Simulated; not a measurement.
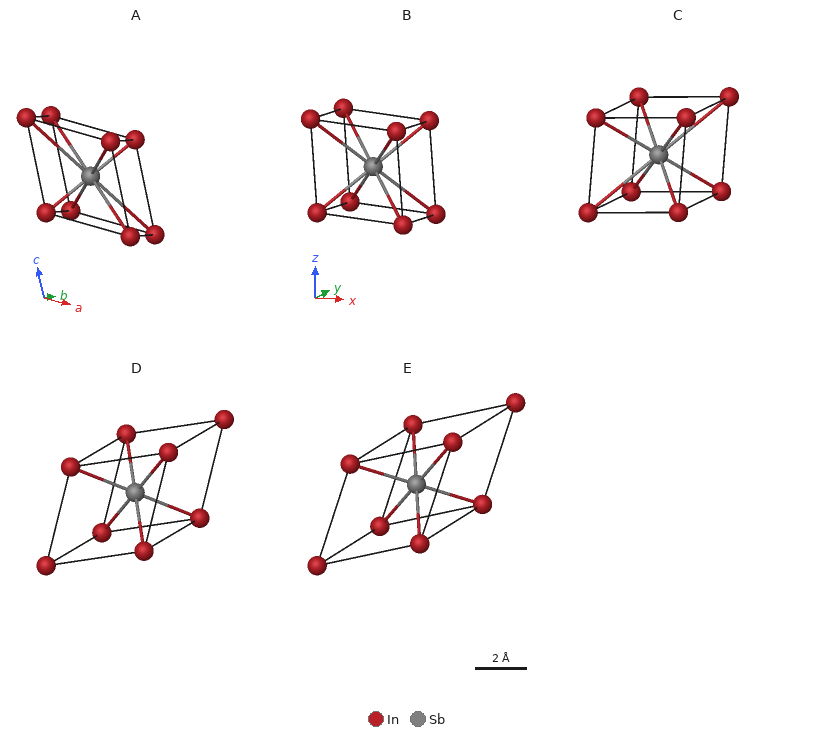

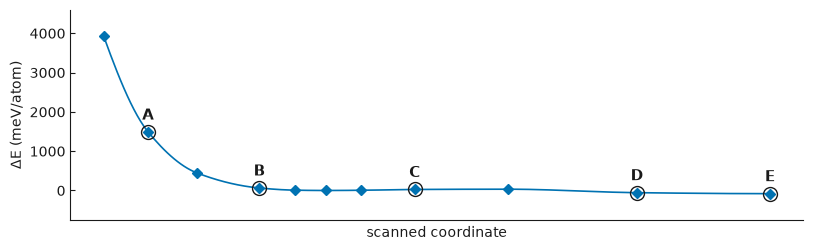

Frames of a one-coordinate scan of solid InSb (Pm-3m). x, y and z are the Cartesian axes of the input. A ball-and-stick model of the cell of the calculation, seen slightly off an axis.

Level of theory: DFT PBE+D3(BJ), scalar-relativistic, plane waves, PAW. Settings: plane-wave cutoff 420 eV; k-point mesh 14 × 14 × 14; occupations gaussian; smearing width 0.15 eV; no spin polarisation. Energies (free energies at the smearing named) are counted from the cell as listed in its source, which wasn't relaxed.

**What is being scanned?**

The ratio of the cell's length along [111] to its lengths across, counted as 1 for the reference, is changed at fixed volume (a trigonal path), with the atoms kept at their fractional coordinates. In the frames the relative ratio is 0.60 (A), 0.85 (B), 1.20 (C), 1.70 (D), 2.00 (E). The lowest computed point lies at the relative ratio 2.00 (−81 meV/atom). The unrelaxed reference is under a pressure of −2.4 GPa. The distortion takes the space group from Pm-3m to R-3m, except for Fm-3m at 2.00. At the relative ratio 2.00 the cell of the drawing goes a 3.808 → 4.274 Å, b 3.808 → 4.274 Å, c 3.808 → 4.274 Å, α 90.0° → 60.0°, β 90.0° → 60.0°, γ 90.0° → 60.0°.

Cost: 11 of the runs behind this (PBE+D3(BJ) single point; inputs of 2 atoms) took 4.8 to 19 s of wall time each (median 13 s), on one thread of Intel Xeon at 2.7 GHz. Launch command: `dft run input.yaml --threads 1 --pin off --max-ram 2560MiB --backend cpu --events-out ev --progress --plain --runs-dir out`. The hosts were shared, so the times are rough. The program was a development build.
